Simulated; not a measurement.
Input file:

```
crystal:
  lattice:
    - [0.0, -3.8314, 0.0]
    - [3.8314, 0.0, 0.0]
    - [-1.9157, 1.9157, 6.72005]
  atoms:
    - { symbol: Tl, position: [0.0, 0.0, 0.0], spin: 0.04 }
    - { symbol: Co, position: [0.75, 0.25, 0.5], spin: 0.88 }
    - { symbol: Co, position: [0.25, 0.75, 0.5], spin: 0.88 }
    - { symbol: Se, position: [0.3537, 0.3537, 0.7074], spin: 0.03 }
    - { symbol: Se, position: [0.6463, 0.6463, 0.2926], spin: 0.03 }
magnetization:
  spin_polarized: true
total_charge: 0.5
basis:
  ecutwfc: 500
  fft_grid_basis: typed
kpoints:
  mp_grid: { grid: [8, 8, 8] }
hamiltonian:
  xc: pbe
  pseudopotentials: { kind: paw }
scf:
  occupations: { method: gaussian, width: 0.05 }
output:
  forces: true
  stress: true
  eigenvalues: true
  bader: true
  write_density: true
  volumetric_format: npy
  populations: true
```

Run with:

```sh
dft run input.yaml --threads 2 --pin off --max-ram 4096MiB --backend cpu --events-out ev --progress --plain --runs-dir out
```

The picture shows the conventional cell (a = 3.83 Å, b = 3.83 Å, c = 13.44 Å, α = 90.00°, β = 90.00°, γ = 90.00°).

Space group I4/mmm; not relaxed (largest force 0.7 eV/Å); spin-polarised.

These are results of an electronic-structure code, DFT PBE, scalar-relativistic, plane waves, PAW, not measurements.

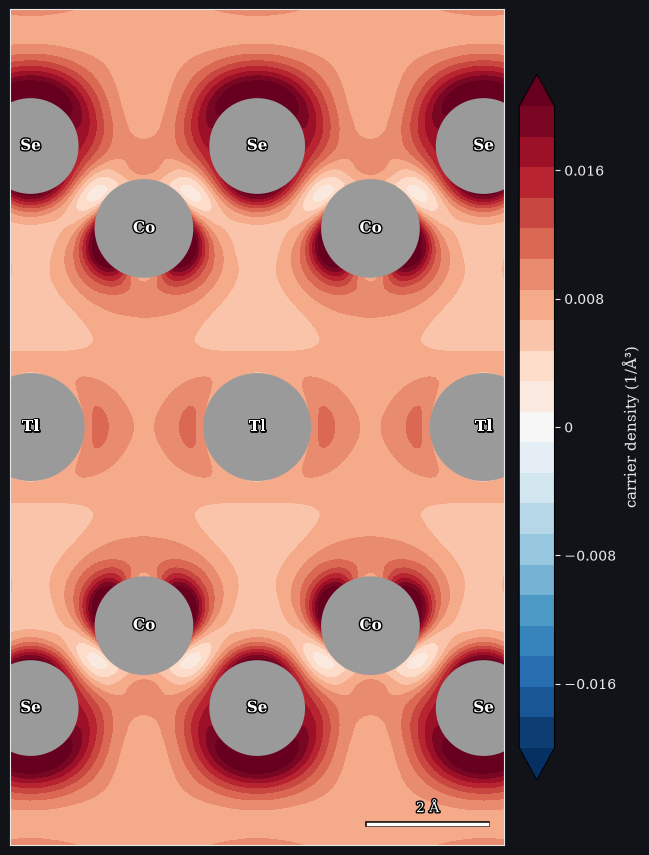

TlCo2Se2. Where the hole sits when 0.5 electron is taken from the 5-atom cell of the calculation (uniform compensating background, atoms fixed); the change of density for each carrier, counted positive where the carrier is: a map on the (100) plane of the conventional cell, with grey discs over the atomic cores. Cores are masked to 0.9 Å (Tl), 0.8 Å (Co) and 0.8 Å (Se).

The plotted fields are those of the smooth pseudo-waves, so they aren't physical inside the PAW spheres.

Describe the change of density.

Answer. Summed over atomic cells sized by the Bader volumes, the hole divides as Se about 50 %, Co about 25 % and Tl about 25 %; these cells fill 30 % (Tl), 25 % (Co) and 45 % (Se) of the volume, so no element is strongly preferred. Over the whole cell, outside the cores, it is densest at the edge of the masked cores of Co and Se. The counter-flow of charge adds up to under 0.1 e for each carrier. These are shares of the net change, screening included; the states that take the carrier can be more concentrated. This is very heavy doping, far beyond the dilute limit. The cell's moment goes from 1.97 to 1.57 μB.

Run times: 110 s (hole) and 110 s (base cell), on 2 threads of Arm Neoverse N1, on a shared host.
